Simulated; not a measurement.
# Phonon calculation, with input and output: BiTe

The run: phonon calculation of BiTe (2 atoms in the cell). Method and program: DFT PBE, scalar-relativistic, plane waves, PAW, no spin polarisation.

The structure derives from an entry of the Crystallography Open Database. It belongs to a series of runs on one base structure; here: response run with phcut500.

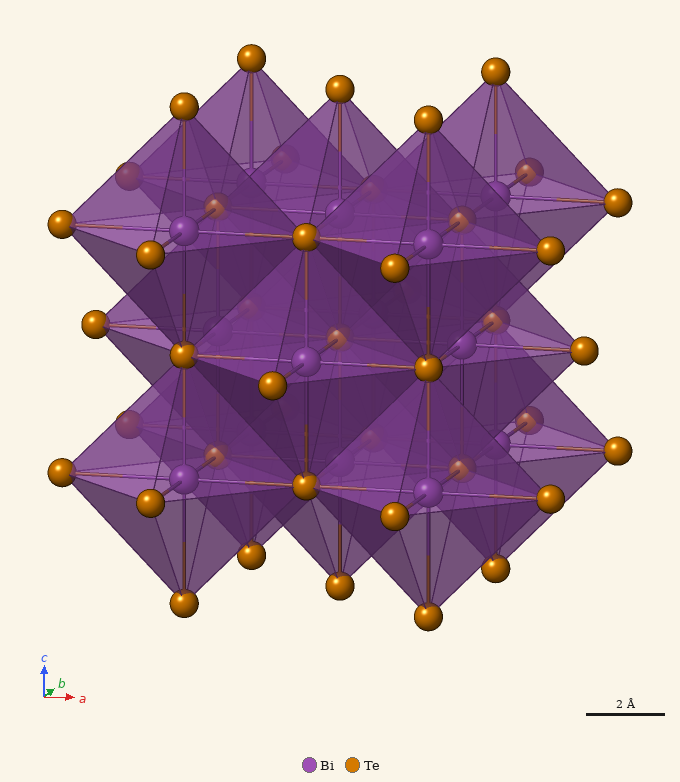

**Figure 1.** The input geometry (polyhedral view of the cell 4 times as large as that of the calculation, set on its symmetry axes, seen slightly off an axis; polyhedra are completed across the faces of the cell).

### Summary

| quantity | value |
| --- | --- |
| outcome | converged |
| space group (tolerance 0.01 Å) | Fm-3m (225) |
| electrons treated | 31 |
| free energy | −19376.7079 eV |
| Fermi energy | 9.560 eV |
| gap on the k-point mesh | none (metallic) |
| hardware | 1 thread of Intel Xeon @ 2.50GHz (Skylake/Cascade Lake), 189 GiB of memory available, shared host |
| wall time | 2.5 min |
| peak memory | 1.2 GiB |

Results are sensitive to the k-point mesh. Spin–orbit coupling is left out, which matters for Bi.

### Input file
```yaml
crystal:
  lattice:
    - [0.0, 3.2548796324, 3.2548796324]
    - [3.2548796324, 0.0, 3.2548796324]
    - [3.2548796324, 3.2548796324, 0.0]
  atoms:
    - { symbol: Bi, position: [0.0, 0.0, 0.0] }
    - { symbol: Te, position: [0.5, 0.5, 0.5] }
basis:
  ecutwfc: 500
kpoints:
  mp_grid: { grid: [12, 12, 12] }
hamiltonian:
  xc: pbe
scf:
  occupations: { method: fermi_dirac, width: 0.15 }
output:
  eigenvalues: true
phonons:
  method: dfpt
```

Command:
```bash
dft run input.yaml --threads 1 --pin off --max-ram 3072MiB --backend cpu --events-out ev --progress --plain --runs-dir out
```

### What the program printed
```
Engine: dft, x86_64-unknown-linux-gnu
Pseudopotentials: kind: paw
Pseudopotential: Bi, paw, valence charge 15, recommended cutoff 420 eV (normal), Bi.paw
Pseudopotential: Te, paw, valence charge 16, recommended cutoff 420 eV (normal), Te.paw
Functional definition: PBE
  parameter kappa = 0.804
  parameter beta = 0.06672455060314922
  exchange = pbe_x(kappa = kappa, mu = beta*pi^2/3)
  correlation = pbe_c(beta = beta)
Crystal: 2 atoms, lattice volume = 68.966 Å³
Basis set: ecut = 500 eV, 1807 PW (Γ), exchange–correlation on 72×72×72 points (8 copies of the dense FFT grid, shifted against one another)
Bands: 20, of which v1, the nominal top of the filled ones, is band 16 counted from 1 (15 counted from 0)
Symmetry: 48 space group operations
k-points: 163 of 1728 (irreducible under 8 space group operations, time reversal used)
Non-local potential: Bi, projectors of the file, l = 0: 2, l = 1: 2, l = 2: 2, l = 3: 2
Non-local potential: Te, projectors of the file, l = 0: 2, l = 1: 2, l = 2: 2, l = 3: 2
PAW form: soft (Blöchl's): semilocal exchange-correlation on the pseudo side does not see the compensation charge
PAW one-centre angular grid: Bi, 590 points (default); XC on 64 Gauss nodes
PAW one-centre angular grid: Te, 590 points (default); XC on 64 Gauss nodes
Initial density: superposition of atomic densities (neutral atoms: chi_scale 0, normalization atom), corrected by the library's trained network
Initial wavefunctions: pseudopotential atomic-orbital guess
Functional: x = pbe(κ = 0.804, μ = 0.2195149727645171), c = pbe(β = 0.06672455060314922)
SCF iter   1: F=—  HF=-19376.709350 eV  |F-HF|=—  |Δ(HF+E_count)|=         —  Δρ=8.11e-4  dr2=7.24e-4  ethr=1.77e-3  ⟨swp⟩=6.2  Hψ=16609  notcnv=0
preconditioner: auto → LDOS  [metal: Δε(μ)=0.052 eV  Ē_g=9.391 eV  σ=0.150 eV  W_gap=0.09  n_scr=14 (ndim 8)  ℏωp=14.8 eV  f_vac=0.013  D(μ)=1.45/eV (n_scr^D=14)  β→1.0]
SCF iter   2: F=—  HF=-19376.707949 eV  |F-HF|=—  |Δ(HF+E_count)|=   1.40e-3  Δρ=5.30e-4  dr2=1.37e-4  ethr=2.33e-6  ⟨swp⟩=3.1  Hψ=8137  notcnv=0
SCF iter   3: F=—  HF=-19376.707890 eV  |F-HF|=—  |Δ(HF+E_count)|=   5.86e-5  Δρ=1.66e-4  dr2=1.95e-5  ethr=4.43e-7  ⟨swp⟩=2.0  Hψ=5812  notcnv=0
SCF iter   4: F=—  HF=-19376.707886 eV  |F-HF|=—  |Δ(HF+E_count)|=   4.86e-6  Δρ=7.76e-5  dr2=4.47e-6  ethr=6.28e-8  ⟨swp⟩=2.0  Hψ=4554  notcnv=0
SCF iter   5: F=—  HF=-19376.707892 eV  |F-HF|=—  |Δ(HF+E_count)|=   6.72e-6  Δρ=2.63e-5  dr2=5.11e-7  ethr=1.44e-8  ⟨swp⟩=2.0  Hψ=5789  notcnv=0
SCF iter   6: F=—  HF=-19376.707892 eV  |F-HF|=—  |Δ(HF+E_count)|=   3.89e-7  Δρ=3.82e-6  dr2=9.97e-9  ethr=1.65e-9  ⟨swp⟩=2.0  Hψ=5008  notcnv=0
SCF iter   7: F=—  HF=-19376.707892 eV  |F-HF|=—  |Δ(HF+E_count)|=   4.28e-9  Δρ=9.06e-7  dr2=4.13e-10  ethr=3.22e-11  ⟨swp⟩=2.0  Hψ=5908  notcnv=0
SCF iter   8: F=-19376.707892 eV  HF=-19376.707892 eV  |F-HF|=3.64e-12  |Δ(HF+E_count)|=  2.47e-10  Δρ=7.14e-8  dr2=1.92e-12  ethr=1.00e-12  ⟨swp⟩=5.5  Hψ=18805  notcnv=0
SCF 1 converged in 8 iterations: F = -19376.707892 eV  dr2 = 1.92e-12
  greatest PAW one-centre occupation: 0.998 electrons in one spin orbital (limit 2), on the Te atom at site 1 (counted from 0), in its partial waves of l = 2
DFPT response loops at Γ: preconditioner auto → Kerker (q_TF=auto, 2.388 Å⁻¹) (partly filled bands, converged f_vac=0.013); β = 1.00, the filter's whole step (`scf.mixing.beta` (0.50) is not read by the response loops under this deck's `scf.mixing.preconditioner`; to damp them name `kerker` or `kerker_dos`, under which they read `scf.mixing.beta`, and type it under 1.00, their step now; both keys bind the ground state too); Broyden in place of MSR1
SCF converged after 8 iterations
Free energy (F): -19376.707892 eV
Harris-Foulkes:  -19376.707892 eV  (|F-HF|=3.64e-12)
Internal energy: -19376.601664 eV  (E = F + TS)
E sigma→0 (E₀):  -19376.654778 eV
Entropy (-TS):   -0.106228 eV (-53.114 meV/atom)
Fermi energy:    9.560406 eV
--- Per-component energies (eV) ---
  E_band       = -371.493845
  E_kinetic    = 481.401833
  E_local      = -2790.515285  (includes V_loc(G=0)·N_el)
  E_nonlocal   = 249.827260
  E_hartree    = 1300.625577
  E_xc         = -275.306939
  E_vxc        = -247.903570  (∫ρ·V_xc dr)
  E_paw        = -15325.021798  (= ΣΔE_a)
  E_vpaw       = -665.554923  (= ΣTr[D̂ρ^β])
  E_aug_tail   = -0.000332  (compensation charges beyond the density's cutoff)
  E_ewald      = -3017.611981
  E_smearing   = -0.106228  (= −TS)
  E_closure    = 0.000000  (closes the sum)
  Σ components = -19376.707892   (vs F -19376.707892, Δ=0.00e0)
--- Band table (eV; the first three rows and the last of 163) ---
  k-point 0: bands = ["-27.6844", "-27.6844", "-27.6836", "-27.6836", "-27.6836", "-13.6126", "-13.6126", "-13.6106", "-13.6106", "-13.6106", "-3.8477", "1.3594", "7.0497", "7.0497", "7.0497", "11.6596", "11.6596", "11.6596", "14.2633", "14.2633"]
  k-point 1: bands = ["-27.6844", "-27.6844", "-27.6835", "-27.6835", "-27.6835", "-13.6128", "-13.6128", "-13.6105", "-13.6102", "-13.6102", "-3.7871", "1.2107", "7.0696", "7.0696", "7.1098", "11.3545", "11.4137", "11.4137", "14.1622", "14.3876"]
  k-point 2: bands = ["-27.6843", "-27.6843", "-27.6835", "-27.6835", "-27.6835", "-13.6137", "-13.6137", "-13.6102", "-13.6091", "-13.6091", "-3.6064", "0.8037", "7.1320", "7.1320", "7.2602", "10.7039", "10.8463", "10.8463", "14.1336", "14.7490"]
  k-point 162: bands = ["-27.6845", "-27.6841", "-27.6833", "-27.6833", "-27.6828", "-13.6216", "-13.6128", "-13.6076", "-13.6076", "-13.6012", "-1.6156", "-1.2778", "4.6845", "4.6845", "7.9867", "9.2938", "13.4189", "13.4189", "14.6892", "14.6892"]
--- Phonons (Γ-DFPT): 2 representative perturbations + reference, on 163 of 1728 k-points (Σ response iterations 6) ---
  k mesh reduced under 8 symmetry operations, with k and −k counted as one. Each operation leaves every solved perturbation unchanged. A smaller set is not used because it would not reduce the number of displacements times k-points to solve
  ASR residual: 3.405e-4 → 0.000e0 eV/Å²; symmetrization residual: 5.179e-5 eV/Å²
  ASR residual per site (eV/Å²): 1.69e-4 3.40e-4
  Γ frequencies (cm⁻¹): 0.00 0.00 0.00 85.19 85.19 85.19
  non-analytic LO–TO correction: not included (Born effective charges unavailable; polar crystals: no LO–TO splitting at Γ)
```

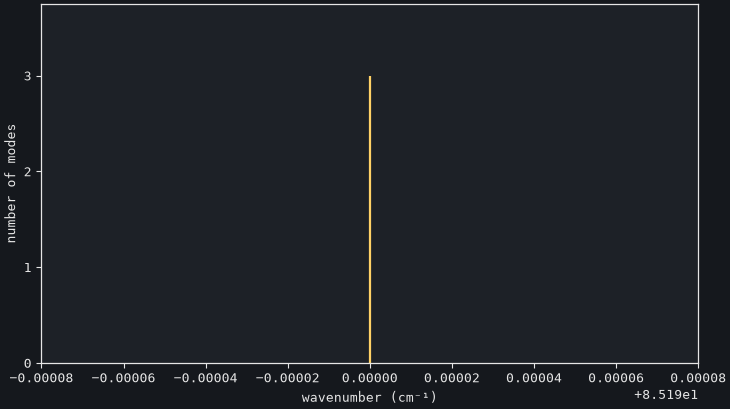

**Figure 2.** Optical phonons at the zone centre (no LO–TO term); neighbouring modes closer than 3 cm⁻¹ are counted in one stick. 3 modes from 85 to 85 cm⁻¹, none imaginary.

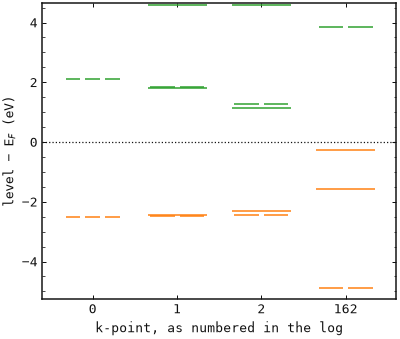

**Figure 3.** Kohn–Sham levels near the Fermi level (dotted) at the few k-points that the log prints; levels within 0.02 eV of each other stand side by side. The system is metallic on the full mesh.
